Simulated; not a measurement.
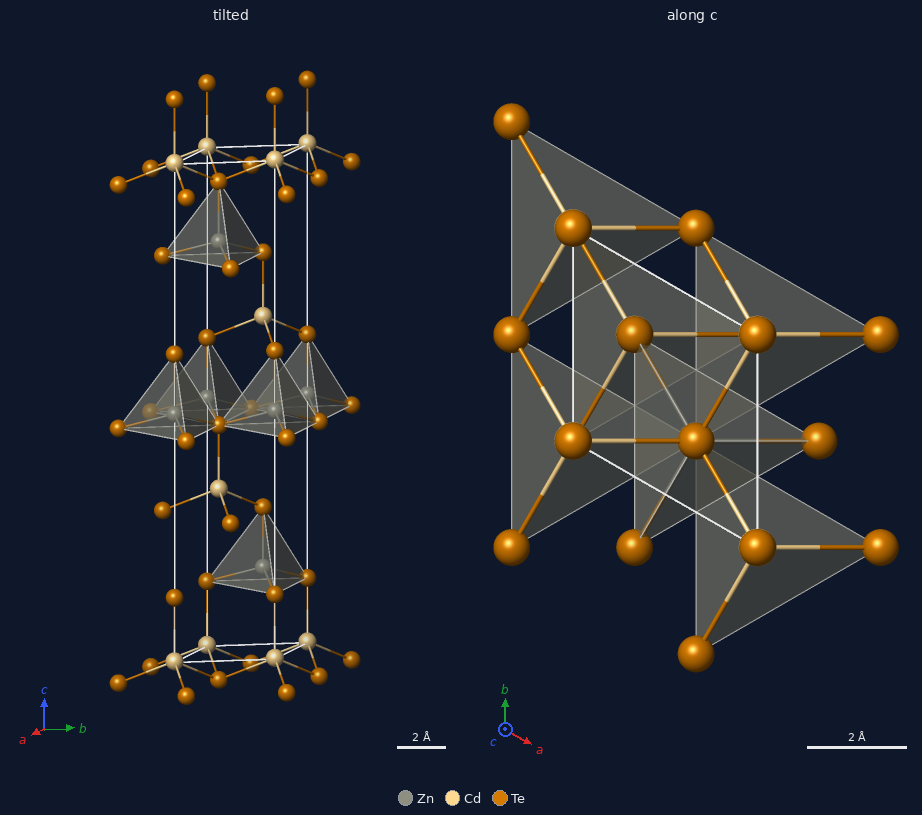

We look at a polyhedral model of the crystal slightly off an axis and along the c axis. One conventional unit cell is framed, with atoms on its boundary repeated. Some atoms of the next cells are drawn as well.

ZnCdTe2, space group R3m (No. 160), a = 4.322 Å, b = 4.322 Å, c = 21.333 Å, α = 90.00°, β = 90.00°, γ = 120.00°. Origin of the cell: a structure listed in the Materials Project. The cell was then strained or its atoms displaced on purpose. It went into a calculation with the program.

This one geometry was computed with an electronic-structure code (DFT, plane waves, PAW) at three levels of theory: PBE, HSE06 and r2SCAN. It was relaxed with r2SCAN and then strained.

### How does the band gap change with the level of theory?

PBE: a gap of 1.03 eV, direct; r2SCAN: a gap of 1.55 eV, direct; HSE06: a gap of 1.99 eV, direct.

### Collect the results in a table.

| level | cutoff (eV) | k-mesh of the run's cell | gap (eV) | pressure (GPa) |
| --- | --- | --- | --- | --- |
| PBE | 420 | 6×6×6 | 1.03 | 6.9 |
| HSE06 | 420 | 4×4×4 | 1.99 | 6.2 |
| r2SCAN | 500 | 6×6×6 | 1.55 | 5.6 |

Gaps are taken on the k-mesh, the band path or extra points of each run.

Wall times with 4 atoms in the input: PBE single point, 5.7 s; r2SCAN single point, 12 s; HSE06 single point, 97 s. They ran on 4 threads of Arm Neoverse V1. This isn't a like-for-like benchmark. The hosts were shared, so the times are rough. The program was a development build.
